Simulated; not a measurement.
# AlP: energy over volume and cell shape

How does the energy of AlP (P6_3mc, No. 186; 4 atoms in the cell) change over two coordinates at once? A grid of runs gives the map.

Program: an electronic-structure code. Level of theory: DFT PBEsol, scalar-relativistic, plane waves, PAW. These are calculated values, not measurements.

17 further runs of the same task are left out: 17 set aside as unsound or not needed.

## (1) The starting structure

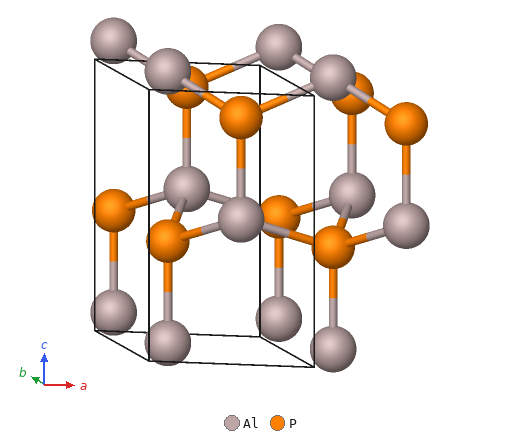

Start, viewed slightly off an axis; aluminium light grey, phosphorus orange. 2×2×1 cells are drawn. Atoms on the faces are drawn again on the opposite ones.

Structure file:

```
CELL_PARAMETERS angstrom
3.86168 0.00000 0.00000
-1.93084 3.34432 0.00000
0.00000 0.00000 6.33918
ATOMIC_POSITIONS crystal
Al 0.33333 0.66667 0.00008
Al 0.66667 0.33333 0.50008
P 0.33333 0.66667 0.37492
P 0.66667 0.33333 0.87492
```

It goes back to an entry of the Materials Project, which need not be the stable form.

This cell was relaxed beforehand with the same method: volume 20.47 Å³/atom, gap on the mesh 1.87 eV.

## (2) Reference run

Contents of input.yaml:

```yaml
crystal:
  lattice:
    - [3.8616839377, 0.0, 0.0]
    - [-1.9308419689, 3.3443163914, 0.0]
    - [0.0, 0.0, 6.339181606]
  atoms:
    - { symbol: Al, position: [0.3333333333, 0.6666666667, 7.94283e-05] }
    - { symbol: Al, position: [0.6666666667, 0.3333333333, 0.5000794283] }
    - { symbol: P, position: [0.3333333333, 0.6666666667, 0.3749205717] }
    - { symbol: P, position: [0.6666666667, 0.3333333333, 0.8749205717] }
basis:
  ecutwfc: 420
kpoints:
  mp_grid: { grid: [9, 9, 6] }
hamiltonian:
  xc: pbesol
  pseudopotentials: { kind: paw, paw: { folder: soft_1 } }
scf:
  occupations: { method: gaussian, width: 0.05 }
output:
  forces: true
  stress: true
  eigenvalues: true
```

Run with:

```sh
dft run input.yaml --threads 1 --pin off --max-ram 2048MiB --backend cpu --events-out ev --progress --plain --runs-dir out
```

What it wrote, cut to the lines that bear on the results:

```text
Warning: <dir> the record states the generating functional pbe (its physics header spells it `PBE`), which answers neither for hamiltonian.xc's functional nor for the pbesol family's — results may be inconsistent (PPs are generated against a specific XC)
[...]
Warning: RAYON_NUM_THREADS=1 ignored (pool sized by the plan → 1); use --threads N
[...]
Pseudopotentials: kind: paw
Pseudopotential: Al, paw, valence charge 3, recommended cutoff 420 eV (normal), <dir>
Pseudopotential: P, paw, valence charge 5, recommended cutoff 420 eV (normal), <dir>
Functional definition: PBEsol
[...]
Crystal: 4 atoms, lattice volume = 81.869 Å³
Basis set: ecut = 420 eV, 1617 PW (Γ), exchange–correlation on 54×54×90 points (8 copies of the dense FFT grid, shifted against one another)
Bands: 12, of which v1, the nominal top of the filled ones, is band 8 counted from 1 (7 counted from 0)
Symmetry: 12 space group operations
Space group: P63mc (ITA 186), of the structure as read, at distance tolerance 4.3e-5 Å
k-points: 48 of 486 (time reversal used)
[...]
SCF iter   1: F=—  HF=-2532.080661 eV  |F-HF|=—  |Δ(HF+E_count)|=         —  Δρ=4.35e-2  dr2=1.96e0  ethr=3.10e-3  ⟨swp⟩=7.1  Hψ=4591  notcnv=0
[...]
SCF iter   7: F=-2531.460885 eV  HF=-2531.460885 eV  |F-HF|=1.59e-9  |Δ(HF+E_count)|=   3.37e-8  Δρ=1.75e-6  dr2=3.17e-9  ethr=6.25e-10  ⟨swp⟩=5.0  Hψ=2126  notcnv=0
[...]
SCF converged after 7 iterations
Free energy (F): -2531.460885 eV
[...]
E sigma→0 (E₀):  -2531.460885 eV
Fermi energy:    5.957564 eV
[...]
--- Forces (eV/Å), atoms counted from 1 ---
  atom   1  Al    -0.00000000     0.00000000    -0.00028004
  atom   2  Al     0.00000000    -0.00000000    -0.00028004
  atom   3  P     -0.00000000    -0.00000000     0.00026616
  atom   4  P      0.00000000     0.00000000     0.00026616
[...]
--- Stress (GPa, compression-positive) ---
       -0.036426      -0.000000       0.000000
       -0.000000      -0.036426       0.000000
        0.000000       0.000000      -0.019282
  P = ⅓ Tr σ = -0.0307 GPa (-0.307 kbar)
--- Band table (eV; the first three rows and the last of 48) ---
  k-point 0: bands = ["-6.5748", "-4.8907", "-0.6394", "4.0927", "4.0927", "4.9105", "5.0258", "5.0258", "7.3524", "8.1952", "9.2052", "9.2052"]
[...]
```

Run time: 1.9 s. Hardware: 1 thread of AMD EPYC 9R45 (Zen 5), shared host; peak memory 0.41 GiB.

## (3) Plan of the scan

The energy is mapped over volume and the cell's shape.

The axes are (1) volume per atom: 7 values from 18.01 to 22.92 Å³; (2) c/a of the conventional cell: 7 values from 1.515 to 1.779.

Relaxed at each point: the atoms inside the fixed cell. Energies count from the relaxed crystal. Points are written as (first, second).

Of the runs on the grid, 8 are shown in the steps below; the others differ only in the two coordinates.

## (4) The run at (18.01 Å³, 1.779)

input.yaml: that of step 2 with these lines changed.

```diff
@@ -2,5 +2,5 @@
   lattice:
-    - [3.8616839377, 0.0, 0.0]
-    - [-1.9308419689, 3.3443163914, 0.0]
-    - [0.0, 0.0, 6.339181606]
+    - [3.6029892468, 0.0, 0.0]
+    - [-1.8014946234, 3.1202802172, 0.0]
+    - [0.0, 0.0, 6.4082766743]
   atoms:
@@ -23 +23,9 @@
   eigenvalues: true
+  write_density: true
+  write_potential: true
+  elf: true
+  volumetric_format: npy
+relax:
+  adjacent_minimum: "off"
+  f_tol: 0.01
+  max_steps: 30
```

Run with:

```sh
dft run input.yaml --threads 1 --pin off --max-ram 2048MiB --backend cpu --events-out ev --progress --plain --runs-dir out
```

What it wrote, cut to the lines that bear on the results:

```text
Warning: <dir> the record states the generating functional pbe (its physics header spells it `PBE`), which answers neither for hamiltonian.xc's functional nor for the pbesol family's — results may be inconsistent (PPs are generated against a specific XC)
[...]
Warning: output.stress: scf.convergence.dr2_threshold = 1e-7 eV (the SCF's general default) is looser than the 4e-10 eV advised for a printed stress (1e-10 eV for each atom of the cell: 4). What an SCF threshold leaves in a stress goes as its square root, and in the free energy as the [...]
Warning: RAYON_NUM_THREADS=1 ignored (pool sized by the plan → 1); use --threads N
[...]
[... 4 set-up lines as earlier in the session ...]
[...]
Crystal: 4 atoms, lattice volume = 72.044 Å³
Basis set: ecut = 420 eV, 1389 PW (Γ), exchange–correlation on 50×50×90 points (8 copies of the dense FFT grid, shifted against one another)
Bands: 12, of which v1, the nominal top of the filled ones, is band 8 counted from 1 (7 counted from 0)
[...]
SCF converged after 2 iterations
Free energy (F): -2530.949437 eV
[...]
E sigma→0 (E₀):  -2530.949437 eV
Fermi energy:    7.234752 eV
[...]
--- Forces (eV/Å), atoms counted from 1 ---
  atom   1  Al     0.00000000     0.00000000     0.00135036
  atom   2  Al     0.00000000    -0.00000000     0.00135036
  atom   3  P      0.00000000     0.00000000    -0.00134167
  atom   4  P      0.00000000    -0.00000000    -0.00134167
[...]
--- Stress (GPa, compression-positive) ---
       17.213634      -0.000000       0.000000
       -0.000000      17.213634       0.000000
        0.000000       0.000000       6.759033
  P = ⅓ Tr σ = 13.7288 GPa (137.288 kbar)
--- Band table (eV; the first three rows and the last of 48) ---
  k-point 0: bands = ["-6.0361", "-4.3193", "-0.2136", "5.5836", "5.8612", "5.8612", "6.6808", "6.6808", "9.3430", "9.9324", "11.1069", "11.1069"]
[...]
--- Relaxed structure (5 steps of the walk, 5 accepted, 0 SCFs on fresh bases) ---
  F+E_penalty+E_count = -2530.94943655 eV   max|allowed force component| = 1.346e-3 eV/Å
  atoms:
    - { symbol: Al, position: [0.33333333333333326, 0.6666666666666665, 0.007600001716872308] }
    - { symbol: Al, position: [0.6666666666666665, 0.33333333333333326, 0.5076000017168723] }
    - { symbol: P, position: [0.33333333333333326, 0.6666666666666665, 0.3673999982831277] }
    - { symbol: P, position: [0.6666666666666665, 0.33333333333333326, 0.8673999982831279] }
```

Run time: 8.9 s. Hardware: 1 thread of AMD EPYC 9R45 (Zen 5), shared host; peak memory 0.43 GiB.

Step by step:

```
step  E - E(step 1) (eV/cell)  largest force component (eV/Å)
   1                   0.0000                          1.1244
   2                  -0.0958                          0.4839
   3                  -0.1142                          0.0600
   4                  -0.1144                          0.0013
   5                  -0.1144                          0.0013
```

Step 1 is the start.

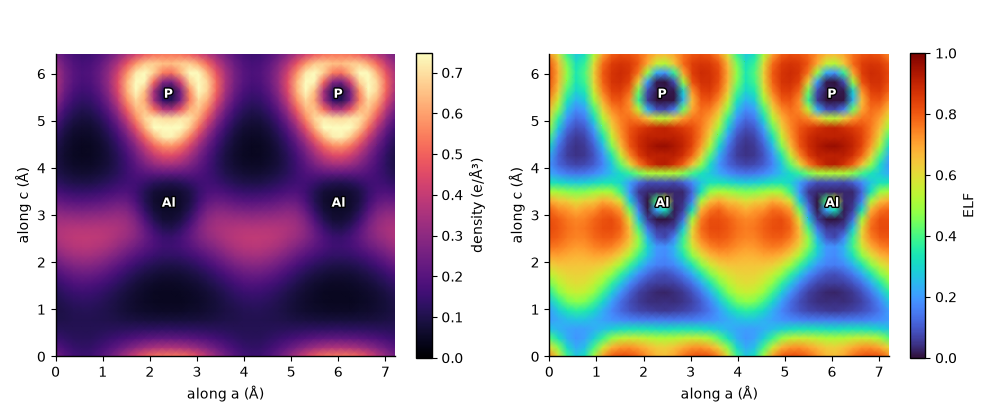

Density (left) and ELF (right) in a lattice plane of the grid's cell (edges 3.60 and 6.41 Å, at 0.333 of the third edge), which holds Al and P. Only atoms in the plane are labelled; the density scale stops at 0.75 e/Å³. Both are smooth fields of the valence electrons: close to the nuclei they are not physical.

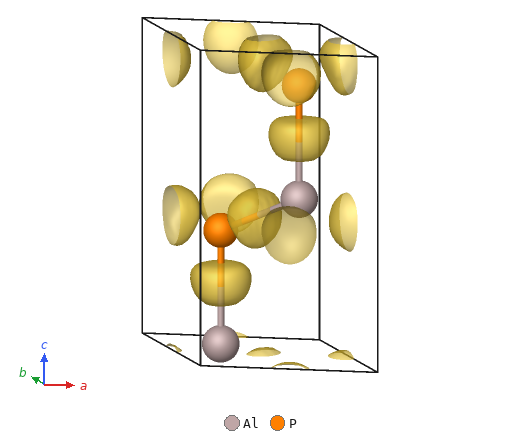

Surface of ELF = 0.85, drawn in one cell.

Maxima of ELF outside the ion cores: 0.96 on the P–Al line, 1.1 Å from P; 0.94 on the Al–P line, 0.9 Å from Al.

Energy on the map's scale: 128 meV/atom.

## (5) Grid point (18.01 Å³, 1.686)

input.yaml: that of step 4 with these lines changed.

```diff
@@ -2,5 +2,5 @@
   lattice:
-    - [3.6029892468, 0.0, 0.0]
-    - [-1.8014946234, 3.1202802172, 0.0]
-    - [0.0, 0.0, 6.4082766743]
+    - [3.6677793849, 0.0, 0.0]
+    - [-1.8338896925, 3.1763901228, 0.0]
+    - [0.0, 0.0, 6.183876043]
   atoms:
@@ -23,6 +23,2 @@
   eigenvalues: true
-  write_density: true
-  write_potential: true
-  elf: true
-  volumetric_format: npy
 relax:
```

Run with:

```sh
dft run input.yaml --threads 1 --pin off --max-ram 2048MiB --backend cpu --events-out ev --progress --plain --runs-dir out
```

What it wrote, cut to the lines that bear on the results:

```text
[...]
relax step   4: F+E_penalty+E_count = -2531.05605972 eV  Δ(F+E_penalty+E_count) = -2.717e-8 eV  max|allowed force component| = 9.196e-3 eV/Å  Δτ_max = 0.0000 Å  (2 SCF iters, accepted)
SCF converged after 2 iterations
Free energy (F): -2531.056060 eV
[...]
E sigma→0 (E₀):  -2531.056060 eV
Fermi energy:    7.206482 eV
[...]
--- Forces (eV/Å), atoms counted from 1 ---
  atom   1  Al     0.00000000    -0.00000000    -0.00919909
  atom   2  Al    -0.00000000     0.00000000    -0.00919909
  atom   3  P      0.00000000    -0.00000000     0.00919220
  atom   4  P     -0.00000000     0.00000000     0.00919220
[...]
--- Stress (GPa, compression-positive) ---
       15.224829      -0.000000       0.000000
        0.000000      15.224829       0.000000
        0.000000       0.000000      12.269295
  P = ⅓ Tr σ = 14.2397 GPa (142.397 kbar)
--- Band table (eV; the first three rows and the last of 48) ---
  k-point 0: bands = ["-6.0546", "-4.1407", "-0.0513", "5.4797", "5.4797", "5.9940", "6.4465", "6.4465", "9.3650", "10.1702", "10.7789", "10.7789"]
[...]
--- Relaxed structure (4 steps of the walk, 4 accepted, 0 SCFs on fresh bases) ---
  F+E_penalty+E_count = -2531.05605972 eV   max|allowed force component| = 9.196e-3 eV/Å
  atoms:
    - { symbol: Al, position: [0.3333333333333333, 0.6666666666666665, 0.0029674084918203656] }
    - { symbol: Al, position: [0.6666666666666666, 0.33333333333333326, 0.5029674084918202] }
    - { symbol: P, position: [0.3333333333333333, 0.6666666666666665, 0.3720325915081796] }
    - { symbol: P, position: [0.6666666666666666, 0.33333333333333326, 0.8720325915081796] }
```

Wall time 6.2 s (1 thread of AMD EPYC 9R45 (Zen 5), shared host); peak memory 0.42 GiB.

Energy on the map's scale: 101 meV/atom.

## (6) Point (18.01 Å³, 1.732)

input.yaml: that of step 5 with these lines changed.

```diff
@@ -2,5 +2,5 @@
   lattice:
-    - [3.6677793849, 0.0, 0.0]
-    - [-1.8338896925, 3.1763901228, 0.0]
-    - [0.0, 0.0, 6.183876043]
+    - [3.6352267848, 0.0, 0.0]
+    - [-1.8176133924, 3.1481987441, 0.0]
+    - [0.0, 0.0, 6.2951222232]
   atoms:
```

Run with:

```sh
dft run input.yaml --threads 1 --pin off --max-ram 2048MiB --backend cpu --events-out ev --progress --plain --runs-dir out
```

What it wrote, cut to the lines that bear on the results:

```text
Warning: <dir> the record states the generating functional pbe (its physics header spells it `PBE`), which answers neither for hamiltonian.xc's functional nor for the pbesol family's — results may be inconsistent (PPs are generated against a specific XC)
[...]
Warning: output.stress: scf.convergence.dr2_threshold = 1e-7 eV (the SCF's general default) is looser than the 4e-10 eV advised for a printed stress (1e-10 eV for each atom of the cell: 4). What an SCF threshold leaves in a stress goes as its square root, and in the free energy as the [...]
Warning: RAYON_NUM_THREADS=1 ignored (pool sized by the plan → 1); use --threads N
[...]
[... 4 set-up lines as earlier in the session ...]
[...]
Crystal: 4 atoms, lattice volume = 72.044 Å³
Basis set: ecut = 420 eV, 1377 PW (Γ), exchange–correlation on 50×50×90 points (8 copies of the dense FFT grid, shifted against one another)
Bands: 12, of which v1, the nominal top of the filled ones, is band 8 counted from 1 (7 counted from 0)
[...]
SCF converged after 3 iterations
Free energy (F): -2531.017590 eV
[...]
E sigma→0 (E₀):  -2531.017590 eV
Fermi energy:    7.216278 eV
[...]
--- Forces (eV/Å), atoms counted from 1 ---
  atom   1  Al     0.00000000     0.00000000    -0.00014241
  atom   2  Al    -0.00000000    -0.00000000    -0.00014241
  atom   3  P      0.00000000     0.00000000     0.00016705
  atom   4  P     -0.00000000    -0.00000000     0.00016705
[...]
--- Stress (GPa, compression-positive) ---
       16.232201       0.000000       0.000000
       -0.000000      16.232201       0.000000
        0.000000       0.000000       9.621284
  P = ⅓ Tr σ = 14.0286 GPa (140.286 kbar)
--- Band table (eV; the first three rows and the last of 48) ---
  k-point 0: bands = ["-6.0467", "-4.2342", "-0.1340", "5.6659", "5.6659", "5.7883", "6.5565", "6.5565", "9.6494", "9.7616", "10.9384", "10.9384"]
[...]
--- Relaxed structure (4 steps of the walk, 4 accepted, 0 SCFs on fresh bases) ---
  F+E_penalty+E_count = -2531.01758971 eV   max|allowed force component| = 1.547e-4 eV/Å
  atoms:
    - { symbol: Al, position: [0.3333333333333333, 0.6666666666666666, 0.005371389206208499] }
    - { symbol: Al, position: [0.6666666666666666, 0.3333333333333333, 0.5053713892062085] }
    - { symbol: P, position: [0.3333333333333333, 0.6666666666666666, 0.3696286107937915] }
    - { symbol: P, position: [0.6666666666666666, 0.3333333333333333, 0.8696286107937917] }
```

Run time: 6.1 s. Hardware: 1 thread of AMD EPYC 9R45 (Zen 5), shared host; peak memory 0.42 GiB.

Step by step:

```csv
step,energy from step 1 (eV/cell),largest force component (eV/Å)
1,0.0000,0.8066
2,-0.0464,0.3472
3,-0.0558,0.0310
4,-0.0559,0.0002
```

Step 1 is the start.

Energy on the map's scale: 111 meV/atom.

## (7) Grid point (19.65 Å³, 1.556)

input.yaml: that of step 6 with these lines changed.

```diff
@@ -2,5 +2,5 @@
   lattice:
-    - [3.6352267848, 0.0, 0.0]
-    - [-1.8176133924, 3.1481987441, 0.0]
-    - [0.0, 0.0, 6.2951222232]
+    - [3.8779606874, 0.0, 0.0]
+    - [-1.9389803437, 3.3584124701, 0.0]
+    - [0.0, 0.0, 6.0344946256]
   atoms:
```

Run with:

```sh
dft run input.yaml --threads 1 --pin off --max-ram 2048MiB --backend cpu --events-out ev --progress --plain --runs-dir out
```

What it wrote, cut to the lines that bear on the results:

```text
Warning: <dir> the record states the generating functional pbe (its physics header spells it `PBE`), which answers neither for hamiltonian.xc's functional nor for the pbesol family's — results may be inconsistent (PPs are generated against a specific XC)
[...]
Warning: output.stress: scf.convergence.dr2_threshold = 1e-7 eV (the SCF's general default) is looser than the 4e-10 eV advised for a printed stress (1e-10 eV for each atom of the cell: 4). What an SCF threshold leaves in a stress goes as its square root, and in the free energy as the [...]
Warning: RAYON_NUM_THREADS=1 ignored (pool sized by the plan → 1); use --threads N
[...]
[... 4 set-up lines as earlier in the session ...]
[...]
Crystal: 4 atoms, lattice volume = 78.592 Å³
Basis set: ecut = 420 eV, 1533 PW (Γ), exchange–correlation on 54×54×90 points (8 copies of the dense FFT grid, shifted against one another)
Bands: 12, of which v1, the nominal top of the filled ones, is band 8 counted from 1 (7 counted from 0)
[...]
SCF converged after 3 iterations
Free energy (F): -2531.365232 eV
[...]
E sigma→0 (E₀):  -2531.365232 eV
Fermi energy:    6.314090 eV
[...]
--- Forces (eV/Å), atoms counted from 1 ---
  atom   1  Al    -0.00000000    -0.00000000    -0.00000850
  atom   2  Al    -0.00000000     0.00000000    -0.00000850
  atom   3  P     -0.00000000    -0.00000000     0.00000001
  atom   4  P      0.00000000     0.00000000     0.00000001
[...]
--- Stress (GPa, compression-positive) ---
        1.616571      -0.000000       0.000000
       -0.000000       1.616571       0.000000
        0.000000       0.000000       8.072170
  P = ⅓ Tr σ = 3.7684 GPa (37.684 kbar)
--- Band table (eV; the first three rows and the last of 48) ---
  k-point 0: bands = ["-6.4179", "-4.4187", "-0.2717", "4.1718", "4.1718", "5.3104", "5.3104", "5.6423", "7.3262", "9.0165", "9.3964", "9.3964"]
[...]
--- Relaxed structure (5 steps of the walk, 5 accepted, 0 SCFs on fresh bases) ---
  F+E_penalty+E_count = -2531.36523164 eV   max|allowed force component| = 4.255e-6 eV/Å
  atoms:
    - { symbol: Al, position: [0.3333333333333333, 0.6666666666666666, -0.004956062041735111] }
    - { symbol: Al, position: [0.6666666666666666, 0.3333333333333333, 0.49504393795826485] }
    - { symbol: P, position: [0.3333333333333333, 0.6666666666666666, 0.37995606204173515] }
    - { symbol: P, position: [0.6666666666666666, 0.3333333333333333, 0.8799560620417349] }
```

It took 7.7 s on 1 thread of AMD EPYC 9R45 (Zen 5), shared host; peak memory 0.43 GiB.

The steps of the relaxation:

| step | energy from step 1 (eV/cell) | largest force component (eV/Å) |
| --- | --- | --- |
| 1 | 0.0000 | 0.7229 |
| 2 | -0.0348 | 0.2896 |
| 3 | -0.0422 | 0.0106 |
| 4 | -0.0422 | 0.0107 |
| 5 | -0.0422 | 0.0000 |

Step 1 is the start.

That is 24 meV/atom from the zero.

## (8) The run at (20.47 Å³, 1.598)

input.yaml: that of step 7 with these lines changed.

```diff
@@ -2,5 +2,5 @@
   lattice:
-    - [3.8779606874, 0.0, 0.0]
-    - [-1.9389803437, 3.3584124701, 0.0]
-    - [0.0, 0.0, 6.0344946256]
+    - [3.896213815, 0.0, 0.0]
+    - [-1.9481069075, 3.3742201423, 0.0]
+    - [0.0, 0.0, 6.2273185405]
   atoms:
```

Run with:

```sh
dft run input.yaml --threads 1 --pin off --max-ram 2048MiB --backend cpu --events-out ev --progress --plain --runs-dir out
```

What it wrote, cut to the lines that bear on the results:

```text
[...]
relax step   4: F+E_penalty+E_count = -2531.44589164 eV  Δ(F+E_penalty+E_count) = -4.534e-10 eV  max|allowed force component| = 1.978e-3 eV/Å  Δτ_max = 0.0000 Å  (2 SCF iters, accepted)
SCF converged after 2 iterations
Free energy (F): -2531.445892 eV
[...]
E sigma→0 (E₀):  -2531.445892 eV
Fermi energy:    5.911811 eV
[...]
--- Forces (eV/Å), atoms counted from 1 ---
  atom   1  Al     0.00000000     0.00000000     0.00198059
  atom   2  Al     0.00000000     0.00000000     0.00198059
  atom   3  P      0.00000000     0.00000000    -0.00197575
  atom   4  P     -0.00000000    -0.00000000    -0.00197575
[...]
--- Stress (GPa, compression-positive) ---
       -1.101763       0.000000       0.000000
        0.000000      -1.101763       0.000000
        0.000000       0.000000       2.143090
  P = ⅓ Tr σ = -0.0201 GPa (-0.201 kbar)
--- Band table (eV; the first three rows and the last of 48) ---
  k-point 0: bands = ["-6.5764", "-4.7936", "-0.5688", "3.9530", "3.9530", "4.9658", "4.9658", "5.0641", "7.0799", "8.2635", "9.0825", "9.0825"]
[...]
--- Relaxed structure (4 steps of the walk, 4 accepted, 0 SCFs on fresh bases) ---
  F+E_penalty+E_count = -2531.44589164 eV   max|allowed force component| = 1.978e-3 eV/Å
  atoms:
    - { symbol: Al, position: [0.33333333333333326, 0.6666666666666665, -0.002141979554921703] }
    - { symbol: Al, position: [0.6666666666666666, 0.33333333333333326, 0.49785802044507826] }
    - { symbol: P, position: [0.33333333333333326, 0.6666666666666665, 0.37714197955492157] }
    - { symbol: P, position: [0.6666666666666666, 0.33333333333333326, 0.8771419795549216] }
```

Run time: 6.6 s. Hardware: 1 thread of AMD EPYC 9R45 (Zen 5), shared host; peak memory 0.42 GiB.

On the map this point reads 3.7 meV/atom.

## (9) The run at (18.83 Å³, 1.686)

input.yaml: that of step 8 with these lines changed.

```diff
@@ -2,5 +2,5 @@
   lattice:
-    - [3.896213815, 0.0, 0.0]
-    - [-1.9481069075, 3.3742201423, 0.0]
-    - [0.0, 0.0, 6.2273185405]
+    - [3.7225514003, 0.0, 0.0]
+    - [-1.8612757002, 3.2238240795, 0.0]
+    - [0.0, 0.0, 6.2762216609]
   atoms:
```

Run with:

```sh
dft run input.yaml --threads 1 --pin off --max-ram 2048MiB --backend cpu --events-out ev --progress --plain --runs-dir out
```

What it wrote, cut to the lines that bear on the results:

```text
[...]
relax step   4: F+E_penalty+E_count = -2531.28615080 eV  Δ(F+E_penalty+E_count) = -1.200e-8 eV  max|allowed force component| = 6.899e-3 eV/Å  Δτ_max = 0.0000 Å  (2 SCF iters, accepted)
SCF converged after 2 iterations
Free energy (F): -2531.286151 eV
[...]
E sigma→0 (E₀):  -2531.286151 eV
Fermi energy:    6.796010 eV
[...]
--- Forces (eV/Å), atoms counted from 1 ---
  atom   1  Al    -0.00000000    -0.00000000    -0.00690074
  atom   2  Al     0.00000000     0.00000000    -0.00690074
  atom   3  P      0.00000000    -0.00000000     0.00689628
  atom   4  P     -0.00000000     0.00000000     0.00689628
[...]
--- Stress (GPa, compression-positive) ---
        9.524400       0.000000       0.000000
        0.000000       9.524400       0.000000
        0.000000       0.000000       6.330314
  P = ⅓ Tr σ = 8.4597 GPa (84.597 kbar)
--- Band table (eV; the first three rows and the last of 48) ---
  k-point 0: bands = ["-6.2407", "-4.4435", "-0.2886", "5.0306", "5.0306", "5.5439", "5.9593", "5.9593", "8.7437", "9.4391", "10.2612", "10.2612"]
[...]
--- Relaxed structure (4 steps of the walk, 4 accepted, 0 SCFs on fresh bases) ---
  F+E_penalty+E_count = -2531.28615080 eV   max|allowed force component| = 6.899e-3 eV/Å
  atoms:
    - { symbol: Al, position: [0.3333333333333333, 0.6666666666666666, 0.002692917932110557] }
    - { symbol: Al, position: [0.6666666666666666, 0.3333333333333333, 0.5026929179321106] }
    - { symbol: P, position: [0.3333333333333333, 0.6666666666666666, 0.37230708206788937] }
    - { symbol: P, position: [0.6666666666666666, 0.3333333333333333, 0.8723070820678894] }
```

Run time: 5.8 s. Hardware: 1 thread of AMD EPYC 9R45 (Zen 5), shared host; peak memory 0.42 GiB.

That is 44 meV/atom from the zero.

(Continued in part 2 of 2.)
